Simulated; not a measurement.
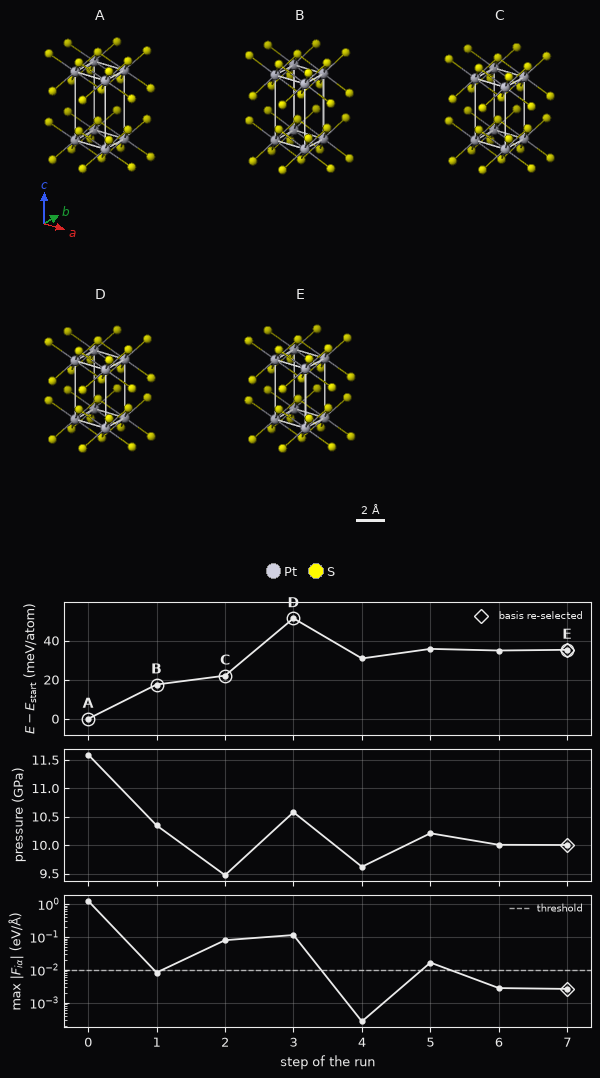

Frames of a relaxation of solid PtS2 (set up in P-3m1), marked on the history of the run. A ball-and-stick model of the cell of the calculation, seen slightly off an axis.

The run lets cell and atoms move.

All numbers below come from an electronic-structure code, Kohn-Sham DFT of a periodic cell, PBE, built-in PAW.

Input
```yaml
crystal:
  lattice:
    - [3.5432, 0.0, 0.0]
    - [-1.7716, 3.0685012107, 0.0]
    - [0.0, 0.0, 5.0388]
  atoms:
    - { symbol: Pt, position: [0.0, 0.0, 0.0] }
    - { symbol: S, position: [0.6666666667, 0.3333333333, 0.773] }
    - { symbol: S, position: [0.3333333333, 0.6666666667, 0.227] }
hamiltonian:
  xc: pbe
  pseudopotentials: { kind: paw }
kpoints:
  mp_grid: { grid: [9, 9, 5] }
scf:
  occupations: { method: fermi_dirac, width: 0.05 }
output:
  forces: true
  stress: true
  eigenvalues: true
relax:
  f_tol: 0.01
  max_steps: 40
  cell: { stress_tol: 0.05, p_target: 10.0 }
```

Launched with:
```bash
dft run input.yaml --threads 2 --pin off --max-ram 5632MiB --backend cpu --events-out ev --progress --plain --runs-dir out
```

What happens along the run?

Answer. The largest moves relative to the cell, 0.20 Å, are those of S atoms. Pt stays in place. The drawn cell changes as follows: a = b 3.543 → 3.560 Å (+0.5 %), c 5.039 → 4.378 Å (−13.1 %); the volume changes by −12.3 %. Among the contacts that change: S–S 3.428 → 2.857 Å, Pt–S 2.344 → 2.379 Å. The space group stays P-3m1 (No. 164). The energy rises by 35.3 meV per atom in 6 accepted moves (7 points after the start). With the target pressure of 10 GPa, the enthalpy E + pV changes by −105 meV per atom. Largest force component: 1.3 eV/Å at the start, 0.0026 eV/Å at the end. The pressure goes from 11.59 to 10.00 GPa. The SCF was repeated once at an unchanged geometry on a basis and grid sized afresh for the cell, which shifted the energy by 0.4 meV per atom at most. Energy changes below include the shifts from bases selected anew. From step 0 to 1: S atoms move most (0.17 Å), volume −8.2 %, energy +17.5 meV per atom. From step 1 to 2: S atoms move most (0.04 Å), volume −2.7 %, energy +4.5 meV per atom. From step 2 to 3: S atoms move most (0.03 Å), volume −3.3 %, energy +29.3 meV per atom. From step 3 to 7: S atoms move most (0.02 Å), volume +1.5 %, energy −16.1 meV per atom.

| step | E − E(0), meV/atom | largest force component, eV/Å | pressure, GPa | volume, Å³/atom | note |
| --- | --- | --- | --- | --- | --- |
| 0 | 0.00 | 1.2565 | 11.59 | 18.261 |  |
| 1 | 17.54 | 0.0083 | 10.35 | 16.767 |  |
| 2 | 22.08 | 0.0801 | 9.47 | 16.320 |  |
| 3 | 51.41 | 0.1148 | 10.58 | 15.784 |  |
| 4 | 30.89 | 0.0003 | 9.62 | 16.087 |  |
| 5 | 35.77 | 0.0167 | 10.21 | 16.007 |  |
| 6 | 34.94 | 0.0028 | 10.01 | 16.020 |  |
| 7 | 35.30 | 0.0026 | 10.00 | 16.020 | same geometry, new basis |

Limits of the set-up: without a dispersion correction the spacing of layers or molecules that only dispersion holds together is unreliable.

The PBE cell relaxation behind this (3 atoms in its input) needed 14 s (wall time) on 2 threads of Arm Neoverse V1, with a peak memory of 0.35 GiB. The host was shared, so the time is rough. The program was a development build.
